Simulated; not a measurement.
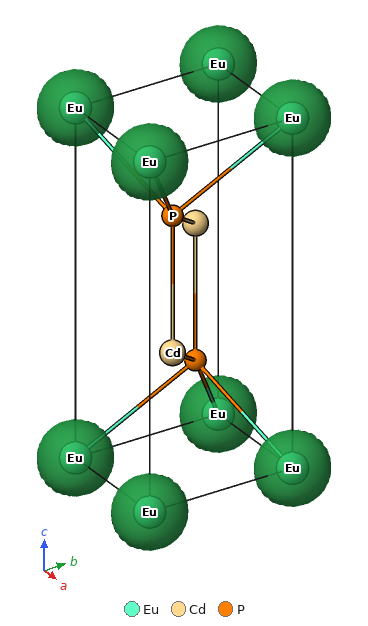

Figure. EuCd$_{2}$P$_{2}$. Isosurface of the spin density at +0.6 e/Å³ (green), seen slightly off an axis. Sticks mark near contacts.

Space group P-3m1; a structure from a database of computed crystals, not necessarily the ambient phase; computed pressure about −3 GPa in this cell; no Hubbard U on the f states and no spin–orbit coupling; spin-polarised.

Theory: Kohn-Sham DFT of a periodic cell, PBEsol, built-in PAW.

```
CELL_PARAMETERS angstrom
4.33973 0.00000 0.00000
-2.16986 3.75832 0.00000
0.00000 0.00000 7.13262
ATOMIC_POSITIONS crystal
Eu 0.00000 0.00000 0.00000
Cd 0.33333 0.66667 0.63841
Cd 0.66667 0.33333 0.36159
P 0.33333 0.66667 0.24703
P 0.66667 0.33333 0.75297
```

> Where is the spin, and how is it ordered?

The spin density sits on Eu: +6.8 μB in one cell of 5 atoms: parallel moments, as they must be, since the calculation's own cell holds one magnetic site. The cell of the calculation (5 atoms) carries 7.0 μB of net spin moment.

The PBEsol band structure behind this (5 atoms in its input) took 46 s (wall time) on 2 threads of Arm Neoverse V2, with a peak memory of 0.81 GiB. The host was shared, and the program was a development build.
